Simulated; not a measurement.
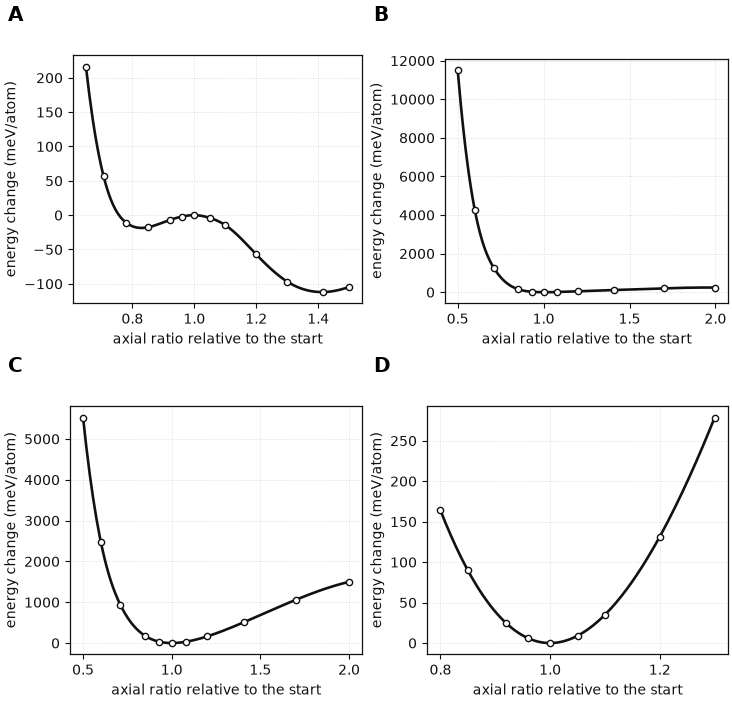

Each panel shows the energy change against relative axial ratio for one of these solids: Al, Im-3m (No. 229), 16.1 Å³/atom, path tetragonal; Au, Im-3m (No. 229), 18.2 Å³/atom, path trigonal; NiO₂, P6_3/mmc (No. 194), 11.4 Å³/atom, path axial; ZnS, F-43m (No. 216), 19.8 Å³/atom, path trigonal.

Calculation: deformation of a crystal at fixed volume, lengths along the axis scaled against those across it, fractional coordinates fixed, by plane-wave density functional theory with PAW datasets, free energies less that of the undisturbed cell, pressure positive in compression; scalar-relativistic. Level: r2SCAN, no spin polarisation.

Match the panels to the solids.

A is Al (energy change from −112 meV/atom to 216 meV/atom); B is Au (energy change from 0 meV/atom to 11520 meV/atom); C is ZnS (energy change from 0 meV/atom to 5521 meV/atom); D is NiO₂ (energy change from 0 meV/atom to 279 meV/atom).

For Al, limits of the calculation: reference crystal is not relaxed.

For Au, limits of the calculation: atoms far too close at some points of the scan; reference crystal is not relaxed.

For NiO₂, limits of the calculation: run without spin, though Ni often carries a moment; the atomic fractions, and in a volume scan the shape, are frozen while scaling, which makes layered, chain and framework solids too stiff.

For ZnS, limits of the calculation: atoms far too close at some points of the scan; gap closes along the scan on a mesh chosen for the insulator; reference crystal is not relaxed.

Time and hardware: 44 of the runs behind this (r2SCAN single point) took 3.7 to 68 s of wall time each (median 39 s), on one thread of various AMD EPYC and Intel Xeon processors. Launch command: `dft run input.yaml --threads 1 --pin off --max-ram 2560MiB --backend cpu --events-out ev --progress --plain --runs-dir out`. The hosts were shared, so the times are rough. The program was a development build.
